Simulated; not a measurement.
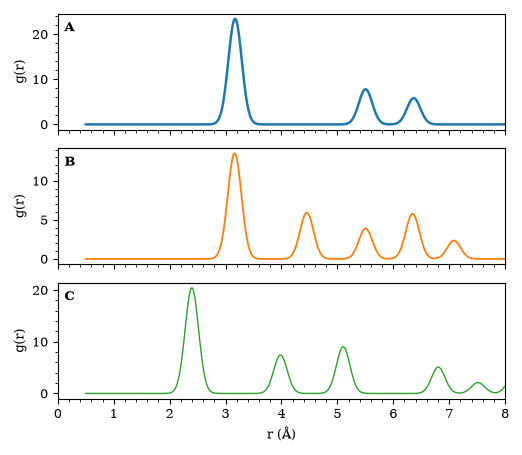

Partial pair correlation functions g(r) computed from the static structure of WS2, each distance broadened by a Gaussian of σ = 0.12 Å. Structure used: the input geometry of an electronic-structure calculation (not necessarily at equilibrium).

```
CELL_PARAMETERS angstrom
3.18352 0.00000 0.00000
-1.59176 2.75701 0.00000
0.00000 0.00000 16.95058
ATOMIC_POSITIONS crystal
W 0.33333 0.66667 0.00000
S 0.66667 0.33333 0.90800
S 0.66667 0.33333 0.09200
```

Question: Which pair of elements belongs to which panel?

Answer: panel A is W–W (first distance 3.18 Å); panel B is S–S (first distance 3.12 Å); panel C is W–S (first distance 2.41 Å).

Question: Tabulate the first and second shells, merging distances less than 0.12 Å apart and averaging over sites.

Answer:
| pair | first shell (Å) | neighbours in it | second shell (Å) | neighbours in the second |
| --- | --- | --- | --- | --- |
| W–W | 3.18 | 6 W per W | 5.51 | 6 |
| S–S | 3.12–3.18 | 7 S per S | 4.46 | 6 |
| W–S | 2.41 | 6 S per W | 3.99 | 6 |

Time and hardware: a run of the r2SCAN single point behind this (3 atoms in its input) needed 71 s (wall time) on one thread of AMD EPYC (Zen 3), with a peak memory of 0.65 GiB. The host was shared, so the time is rough. The program was a development build.
